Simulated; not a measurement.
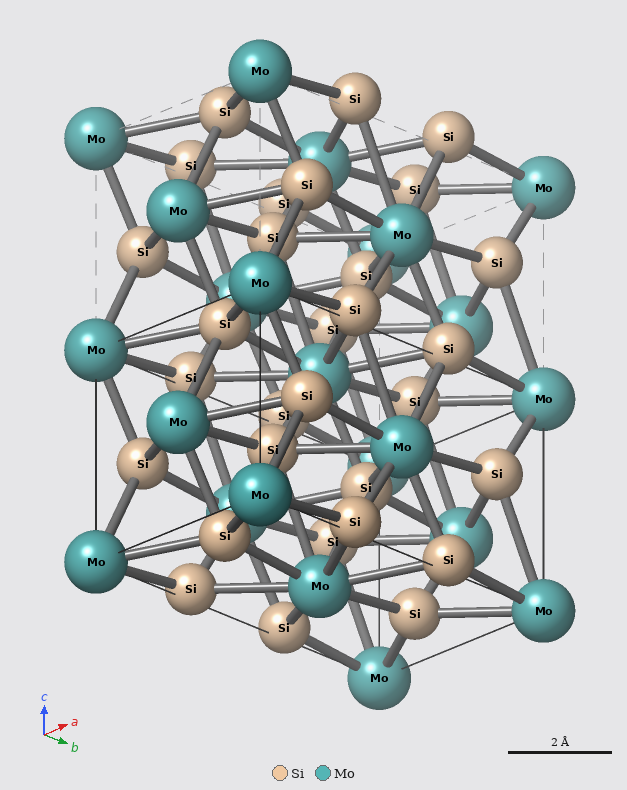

The crystal in a ball-and-stick representation, seen from a general direction. Shown are 1×1×2 repeats of the conventional unit cell, one of them outlined in solid lines.

Si2Mo, space group Fmm2 (No. 42), a = 4.53 Å, b = 7.82 Å, c = 4.53 Å, α = 90.00°, β = 90.00°, γ = 90.00°.

Computational set-up: DFT r2SCAN, scalar-relativistic, plane waves, PAW, a 500 eV plane-wave basis, k-points about 0.14 Å⁻¹ apart, Gaussian smearing of 0.15 eV, no spin polarisation.

**What is the electronic character?**

No gap: in this calculation bands cross the Fermi level.

**Under what pressure is the structure?**

The computed pressure is 4.7 GPa (compressed: it would expand). The stress isn't hydrostatic: its largest component is 5.9 GPa in size.

The structure comes from a structure as deposited in the Crystallography Open Database. The cell was then strained or its atoms displaced on purpose. It went into a calculation with the program.

At this level of theory the run's own cell isn't at rest (compressed, at 5 GPa and forces up to 3.0 eV/Å), so its distances can differ from those at equilibrium, the more so the softer the solid.

Cost: the r2SCAN single point behind this (3 atoms in its input) needed 4.7 min (wall time) on one thread of Intel Xeon at 2.5 GHz (Skylake/Cascade Lake), with a peak memory of 1.4 GiB. Launch command: `dft run input.yaml --threads 1 --pin off --max-ram 2560MiB --backend cpu --events-out ev --progress --plain --runs-dir out`. The host was shared with other jobs. The program was a development build.
